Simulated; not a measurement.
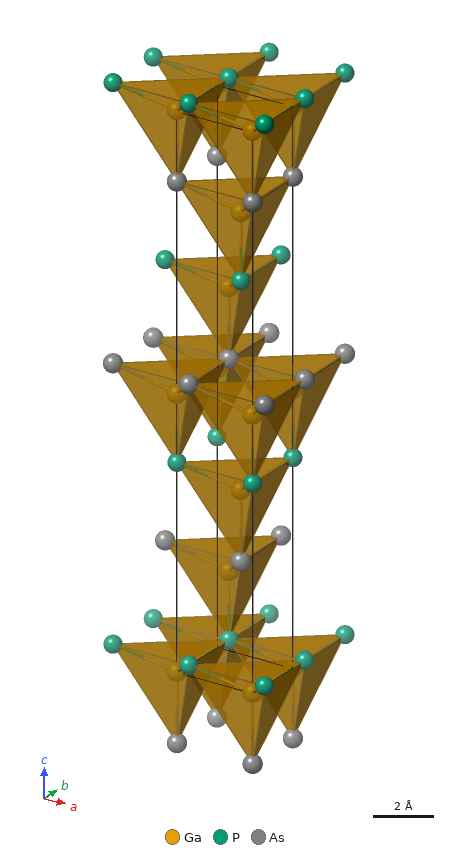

Drawn in the polyhedral manner and seen slightly off an axis. Atoms at the boundary of the conventional unit cell (the box) are drawn once for each face, edge or corner they touch. Some atoms of the next cells are drawn as well. Cell: a = 3.98 Å, b = 3.98 Å, c = 19.49 Å, α = 90.00°, β = 90.00°, γ = 120.00°.

Provenance: a structure listed in the Materials Project. Earlier steps of the study may have refined or changed the cell and positions. The program was used for an electronic-structure calculation on it.

Describe the crystal.

The solid is Ga2AsP. The atoms follow space group R3m (No. 160); the Bravais lattice is rhombohedral (trigonal R). It has 12 atoms to the cell (6 Ga, 3 As, 3 P). P is linked to four Ga in a tetrahedral arrangement at about 2.4 Å. Each As atom has four Ga in a tetrahedral arrangement at about 2.5 Å around it. Ga takes two kinds of site: 3a with three P and one As in a tetrahedral arrangement (about 2.4 Å to P, 2.5 Å to As); 3a with three As and one P in a tetrahedral arrangement (about 2.5 Å to As, 2.4 Å to P). The bonds build a three-dimensional framework.

Run with DFT PBE, scalar-relativistic, plane waves, PAW and these settings: a basis cut at 420 eV, k-points about 0.15 Å⁻¹ apart, Gaussian smearing of 0.02 eV, no spin polarisation.

What is the band gap, if any?

A semiconductor at this level, with a gap of 0.73 eV, direct.

What are the atomic charges by Bader's partition?

Ga +0.71 to +0.80 e; As -0.69 e; P -0.83 e.

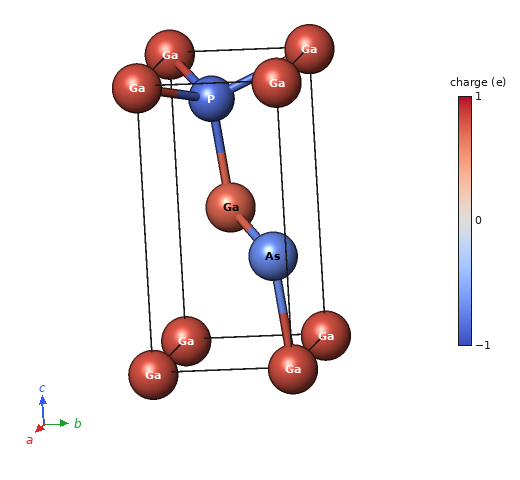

The atoms coloured by those charges. The run's cell of 4 atoms is drawn in a reduced setting, so axes and origin can differ from the first picture.

Can this geometry be taken as optimised?

Yes. All forces vanish to within 0.01 eV/Å. The pressure is 0.0 GPa, close to zero.

Cost: the PBE single point behind this (4 atoms in its input) needed 4 min of wall time on one thread of Intel Xeon Platinum 8259CL (Skylake/Cascade Lake), with a peak memory of 1.2 GiB. The command was `dft run input.yaml --threads 1 --pin off --max-ram 2560MiB --backend cpu --events-out ev --progress --plain --runs-dir out`. The host was shared with other jobs. The program was a development build.
